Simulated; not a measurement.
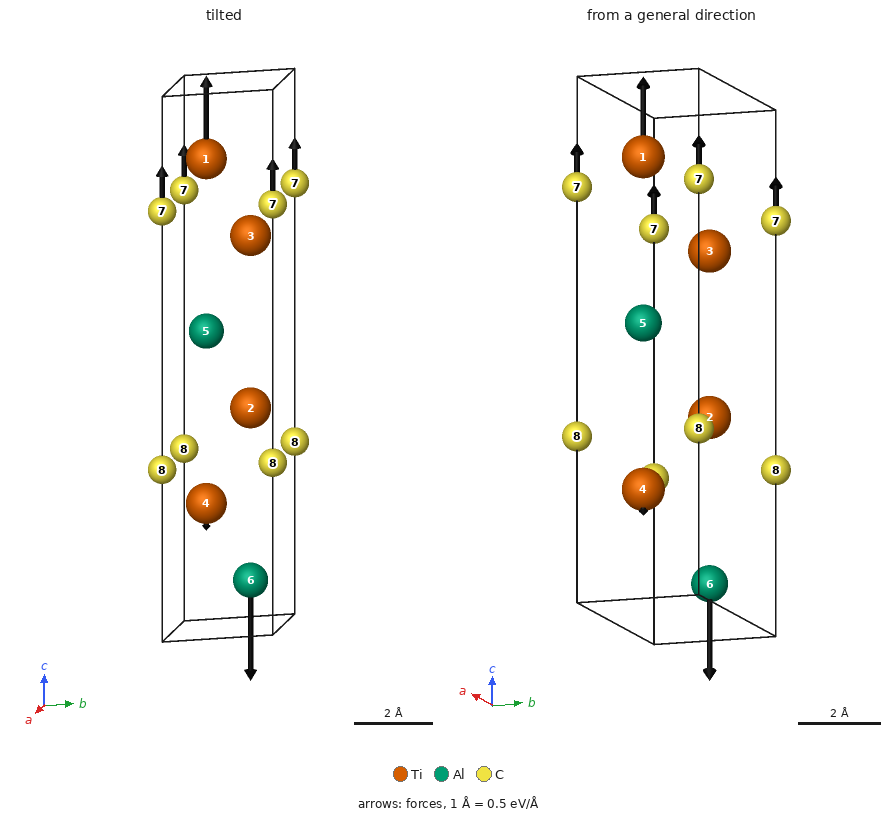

Spheres-only representation of a periodic structure, projected slightly off an axis and from a general direction. The frame is the simulation cell; atoms at its boundary are shown with their periodic copies. The arrows are the computed forces on the atoms.

System: Ti2AlC. Calculation details: DFT PBEsol, scalar-relativistic, plane waves, PAW; plane waves up to 420 eV, k-grid 15×15×3, Gaussian smearing of 0.15 eV, no spin polarisation.

Question: Could this be the end point of a relaxation?

Answer: No. The atoms still feel forces of up to about 1.1 eV/Å, far above a usual threshold of 0.01 to 0.03 eV/Å.

Question: Which atom is pushed hardest?

Answer: Al6, about 1.1 eV/Å.

The structure was taken from a structure listed in the Materials Project. The crystal was then opened or pressed together across a cut. A calculation with the program used it as input.

The PBEsol single point behind this (8 atoms in its input) needed 13 s (wall time) on 2 threads of Arm Neoverse V2, with a peak memory of 0.52 GiB. The host was shared with other jobs. The program was a development build.
